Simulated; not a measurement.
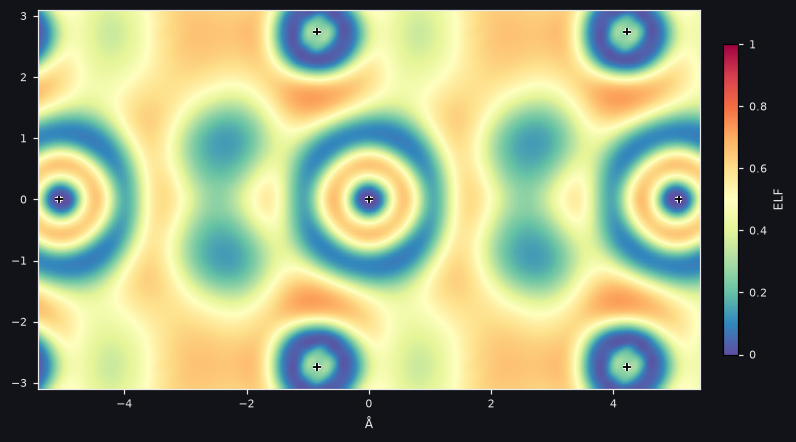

The electron localisation function on a plane through atoms (crosses mark nuclei in the plane).

These are results of an electronic-structure code, DFT PBEsol, scalar-relativistic, plane waves, PAW, not measurements.

Candidates:
A. TiAl, a = 4.68 Å, b = 2.87 Å, c = 5.07 Å, α = 90.00°, β = 90.00°, γ = 90.00°. Space group Amm2; a structure from a database of computed crystals, not necessarily the ambient phase; changed on purpose from its base cell (strain +0.0200 x Voigt [0, 1, 0, 0, 0, 0], atoms carried along); computed pressure about −5 GPa in this cell; computed without spin polarisation.
B. ZrPbO3, a = 4.14 Å, b = 4.14 Å, c = 4.14 Å, α = 90.00°, β = 90.00°, γ = 90.00°. Space group P4mm; a cell that goes back to a database of computed crystals (as listed there, or changed since), not necessarily the ambient phase; not relaxed (largest force 0.5 eV/Å).

Q: Which system is this?

A: Candidate A: TiAl on the (110) plane of the conventional cell, which holds Ti and Al. Ti–Al (2.87 Å): the ELF is about 0.40 at the midpoint.

Of two timed runs behind this (PBEsol single point; inputs of 2 to 5 atoms), the shorter needed 19 s of wall time and the longer 53 s, on 1 to 2 threads of Intel Xeon at 2.5 GHz (Skylake/Cascade Lake). The hosts were shared, so the times are rough. The program was a development build.
